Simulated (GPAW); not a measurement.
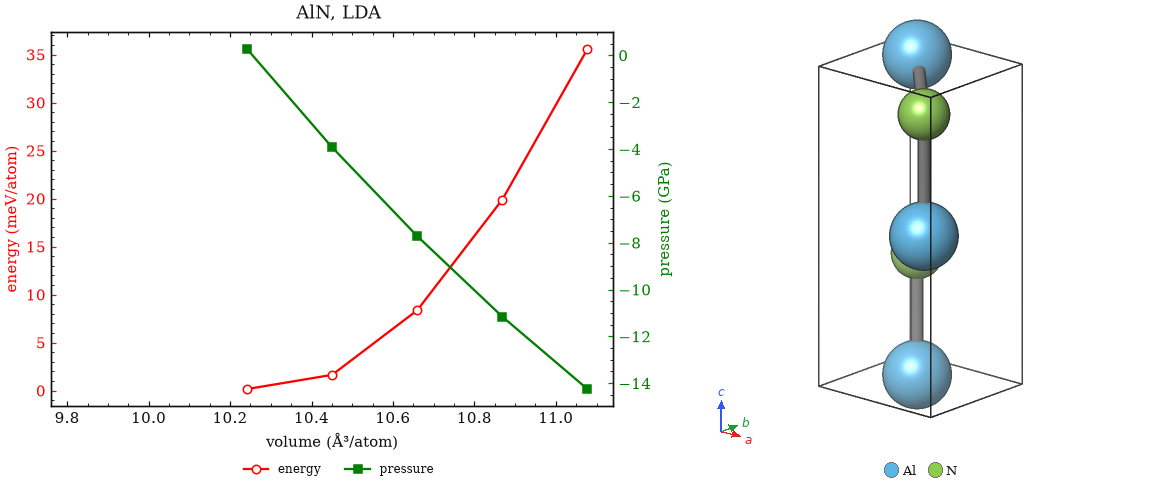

The picture above shows the energy and pressure against volume for AlN, space group P6_3mc (No. 186). The conventional cell is drawn beside the plot.

Cell as given: a = 3.113 Å, b = 3.113 Å, c = 4.981 Å, α = 90.00°, β = 90.00°, γ = 120.00°; 4 atoms.

Computed with GPAW 26.7.0: PAW DFT in plane waves, on a grid or in atomic orbitals, no spin polarisation; energies at scaled volumes of the given cell, shape and fractions fixed, counted from the fit's minimum, third-order Birch-Murnaghan fit. Level: LDA.

- k mesh: 8×8×5
- occupations: Fermi–Dirac
- smearing width: 0.05 eV
- potentials: GPAW PAW data sets (gpaw data 1.2.1)
- wave cutoff: 800 eV
- program settings: basis pw

The points at volume 9.82 Å³/atom and 10.03 Å³/atom are left out of the plot. What values does the calculation give there?

```json
{"volume (Å³/atom)": "9.82", "energy (meV/atom)": "15.13", "pressure (GPa)": "10.04"}
{"volume (Å³/atom)": "10.03", "energy (meV/atom)": "4.43", "pressure (GPa)": "4.91"}
```

Keep in mind: the atomic fractions, and in a volume scan the shape, are frozen while scaling, which makes layered, chain and framework solids too stiff.

The LDA equation of state behind this (4 atoms in its input) needed 3.5 min (wall time) on one thread of Arm Neoverse V1. The host was shared, so the time is rough.
